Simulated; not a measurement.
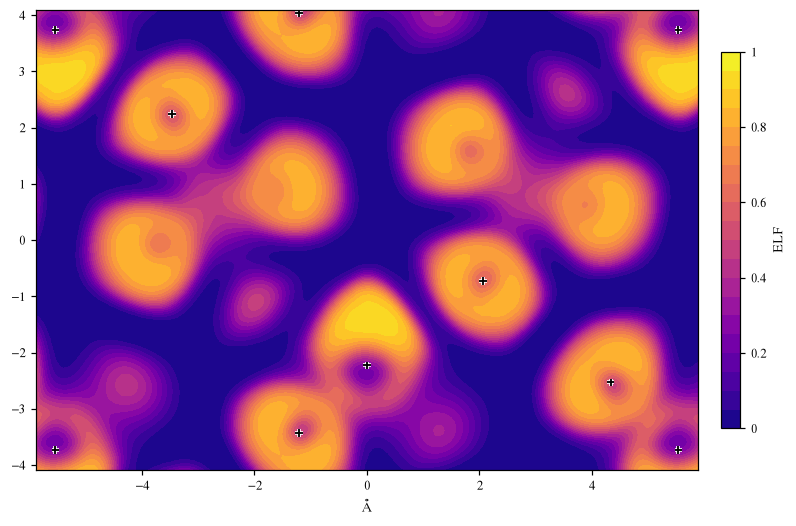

The electron localisation function on a plane through atoms (crosses mark nuclei in the plane).

All numbers below come from an electronic-structure code, DFT, PBE, plane-wave PAW, default files, scalar-relativistic.

Candidates:
A. Rb₂CO₃, a = 5.86 Å, b = 10.03 Å, c = 7.41 Å, α = 90.00°, β = 98.43°, γ = 90.00°. Space group P2₁/c; a cell that goes back to a database of computed crystals (as listed there, or changed since), not necessarily the ambient phase; computed pressure about 2 GPa in this cell.
B. SiC, a = 2.99 Å, b = 2.99 Å, c = 20.15 Å, α = 90.00°, β = 90.00°, γ = 120.00°. Space group P6₃mc; not relaxed (largest force 0.4 eV/Å); computed pressure about 19 GPa in this cell.
C. SeF₄, a = 4.99 Å, b = 5.56 Å, c = 11.08 Å, α = 90.00°, β = 90.00°, γ = 90.00°. Space group P2₁2₁2₁; a cell that goes back to a database of computed crystals (as listed there, or changed since), not necessarily the ambient phase; not relaxed (largest force 0.5 eV/Å); computed pressure about 4 GPa in this cell.

Which candidate gave the map?

Candidate C: SeF₄ on the (110) plane of the conventional cell, which holds Se and F. Se–F (1.71 Å): the ELF peaks at about 0.75 between the atoms.

Timing: 3 timed runs behind this (inputs of 16 to 24 atoms) needed 59 s to 3 min of wall time each, on one thread of Arm Neoverse N1 or Arm Neoverse V1. Launch command: `dft run input.yaml --threads 1 --pin off --max-ram 2560MiB --backend cpu --events-out ev --progress --plain --runs-dir out`. The hosts were shared with other jobs. The program was a development build.
